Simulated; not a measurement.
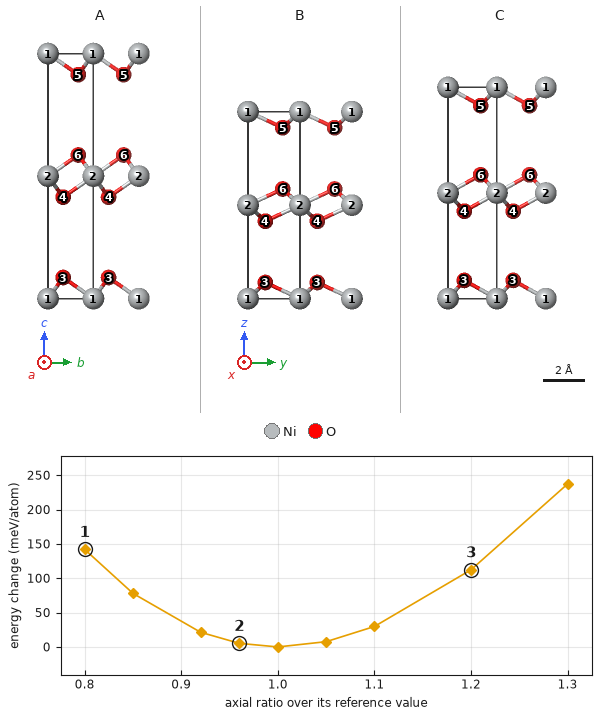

Energy scan for crystalline NiO₂ (P6_3/mmc), in which the ratio of the cell's length along z to its lengths across, counted as 1 for the reference, is changed at fixed volume (a c/a path), with the atoms kept at their fractional coordinates. x, y and z are the Cartesian axes of the input. The frames are shuffled; the numbered points of the plot belong to them. The picture is a ball-and-stick view of the cell of the calculation, repeated 2 × 2 × 1 with one cell outlined, seen along the a axis.

The calculation used DFT PBEsol, scalar-relativistic, plane waves, PAW. Set-up: plane-wave cutoff 420 eV; k-point mesh 12 × 12 × 4; occupations gaussian; smearing width 0.05 eV; no spin polarisation. Energies (free energies at the smearing named) are counted from the relaxed crystal.

**Match the frames to the points.**

Point 1 is frame B (the relative ratio 0.80, 142.0 meV/atom); 2 is frame C (the relative ratio 0.96, 5.3 meV/atom); 3 is frame A (the relative ratio 1.20, 112.3 meV/atom). The lowest computed point lies at the relative ratio 1.00 (0.0 meV/atom). The end points stand at 142.0 meV/atom (0.80) and 237.3 meV/atom (1.30). The distortion keeps the space group P6_3/mmc. At the relative ratio 1.30 the cell of the drawing goes a 2.783 → 2.550 Å, b 2.783 → 2.550 Å, c 10.843 → 12.916 Å.

Limits of the set-up: without a dispersion correction the spacing of layers or molecules that only dispersion holds together is unreliable.

Timing: 9 of the runs behind this (PBEsol single point; inputs of 6 atoms) took 18 to 29 s of wall time each (median 22 s), on one thread of Intel Xeon at 2.5 GHz (Skylake/Cascade Lake). Launch command: `dft run input.yaml --threads 1 --pin off --max-ram 2560MiB --backend cpu --events-out ev --progress --plain --runs-dir out`. The hosts were shared, and the program was a development build.
